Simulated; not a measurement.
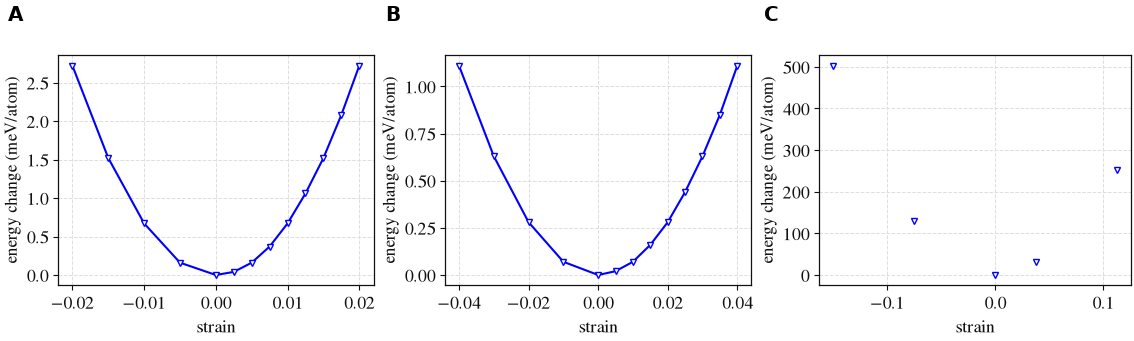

Each panel shows the energy change against strain for one of these solids: KF, Fm-3m (No. 225), 19.1 Å³/atom, strain pattern [1, -1, 0, 0, 0, 0]; Si, R-3 (No. 148), 18.2 Å³/atom, strain pattern [1, -1, 0, 0, 0, 0]; TlF, P4/nmm (No. 129), 21.9 Å³/atom, strain pattern [0, 0, 0, 0, 1, 0].

Method: homogeneous strain of a crystal along one Voigt pattern with engineering shear, fractional coordinates fixed, by plane-wave density functional theory with PAW datasets, free energies less that of the undisturbed cell, pressure positive in compression; scalar-relativistic. Level: r2SCAN, no spin polarisation.

### Match the panels to the solids.

A is KF (energy change from 0.00 meV/atom to 2.72 meV/atom); B is TlF (energy change from 0.00 meV/atom to 1.11 meV/atom); C is Si (energy change from 0 meV/atom to 503 meV/atom).

For KF, limits of the calculation: reference crystal is not relaxed.

For TlF, limits of the calculation: reference crystal is not relaxed.

Timing: 21 of the runs behind this (r2SCAN single point; inputs of 2 to 8 atoms) took 2.5 to 99 s of wall time each (median 16 s), on 1 to 2 threads of various Arm Neoverse and Intel Xeon processors. The hosts were shared, so the times are rough. The program was a development build.
